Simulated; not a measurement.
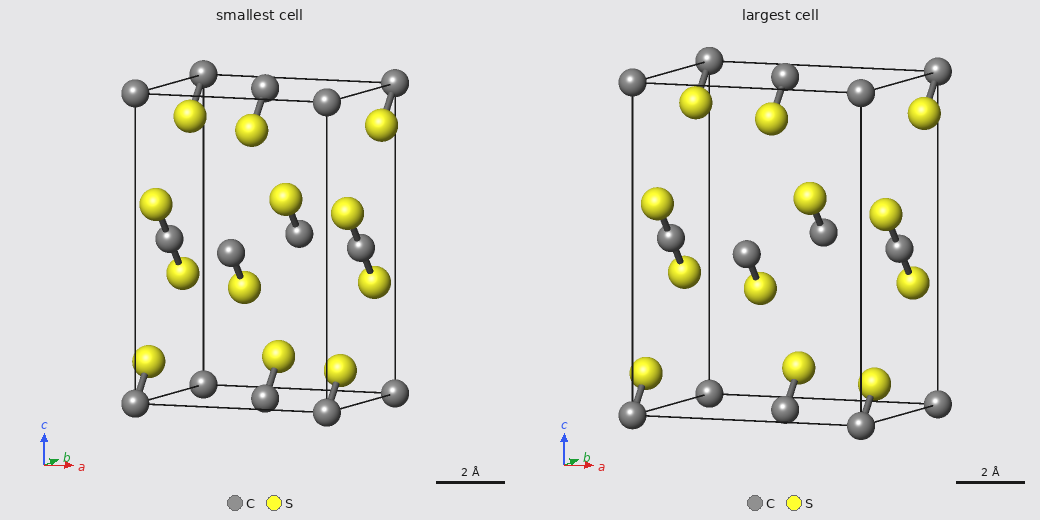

CS₂, space group Cmce (No. 64), relaxed (cell and atoms, zero pressure) with four choices of dispersion term on top of PBE; the smallest and the largest of the relaxed conventional cells are drawn to one scale (sticks follow a distance rule). The start was a structure listed in the Materials Project. It needn't be the stable form of this composition.

Alike in all runs: unnamed code; functional PBE; potentials built-in PAW; cutoff 420 eV; k mesh 6 × 6 × 3 on the run's cell of 6 atoms; occupations fermi-dirac, width 0.05 eV; no spin polarisation; no spin-orbit coupling.

| level | volume (Å³/atom) | a (Å) | b (Å) | c (Å) | gap (eV) |
| --- | --- | --- | --- | --- | --- |
| none | ? | ? | ? | ? | ? |
| D3(BJ)-ATM | 26.02 | 6.204 | 5.402 | 9.316 | 2.93 |
| D3(BJ) | 25.67 | 6.185 | 5.388 | 9.245 | 2.89 |
| D4 | 25.57 | 6.153 | 5.368 | 9.289 | 2.90 |

> Fill in the row of none.

Volume 36.87 Å³/atom; a 7.340 Å; b 6.050 Å; c 9.964 Å; gap 3.41 eV. That is the largest volume of all.

> Order the levels by the relaxed volume, smallest first.

D4 (25.57 Å³/atom), D3(BJ) (25.67 Å³/atom), D3(BJ)-ATM (26.02 Å³/atom), none (36.87 Å³/atom). Rows within a few tenths of a per cent can't be told apart.

Gaps are the least found among the computed k-points; where the band edges lie elsewhere, the true gap is smaller, at times by an eV.

Caveat: the plane-wave basis is chosen anew once the cell has moved, so the energies of steps on either side of that aren't comparable; the relaxed volumes lie -29 to +3 % from the starting cell; semilocal functionals give gaps below the measured ones.

Run times: 4 timed runs behind this (inputs of 6 atoms) needed 25 to 61 s of wall time each, on 2 threads of Arm Neoverse V2. Among them: PBE cell relaxation, 25 s; PBE+D3(BJ) cell relaxation, 48 s; PBE+D4 cell relaxation, 52 s. Launch command: `dft run input.yaml --threads 2 --pin off --max-ram 5632MiB --backend cpu --events-out ev --progress --plain --runs-dir out`. The times give a sense of scale, and aren't a controlled comparison. The hosts were shared, and the program was a development build.
